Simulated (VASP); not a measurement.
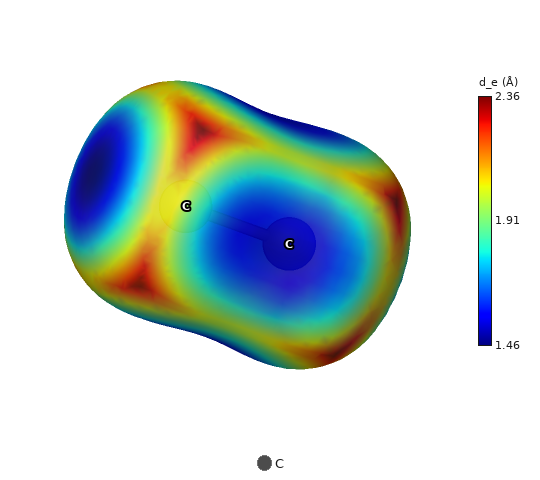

Hirshfeld surface computed for one C₂ unit (covalently bonded non-metal atoms) in CeC2 (I4/mmm, No. 139), coloured by d_e.

The surface is where the fragment's share of the procrystal density (the sum of the densities of spherically averaged neutral Hartree-Fock atoms) equals one half. d_i and d_e are the distances from the surface to the nearest nucleus inside and outside. From Rb on the atoms have core potentials, so only their outer electrons count.

Source of the atomic positions: an entry of the Crystallography Open Database, as set up for an electronic-structure calculation.

```yaml
crystal:
  lattice:
    - [3.87500, 0.00000, 0.00000]
    - [0.00000, 3.87500, 0.00000]
    - [0.00000, 0.00000, 6.47700]
  atoms:
    - { symbol: Ce, position: [0.00000, 0.00000, 0.00000] }
    - { symbol: C, position: [0.50000, 0.50000, 0.09890] }
    - { symbol: C, position: [0.00000, 0.00000, 0.40110] }
    - { symbol: Ce, position: [0.50000, 0.50000, 0.50000] }
    - { symbol: C, position: [0.00000, 0.00000, 0.59890] }
    - { symbol: C, position: [0.50000, 0.50000, 0.90110] }
```

### What is the shortest distance from the fragment to an atom outside it?

C–Ce, 2.60 Å.

### How is the surface shared among contacts (nearest atom inside ··· nearest atom outside)?

C···Ce 96 %, C···C 4.4 %. The surface faces 6 neighbours with more than 2 % of its area each: 6 Ce.

### Give the size and shape of the surface.

It encloses about 16.0 Å³, has an area of about 32 Å² and a globularity of 0.96 (1 for a sphere).

Run time: the PBE single point behind this (3 atoms in its input) took 13 min of wall time on one MPI rank of AMD EPYC 7R43 (Zen 3). The command was `mpirun -np 1 vasp_std > vasp.out`. The host was shared with other jobs, which can slow a run.
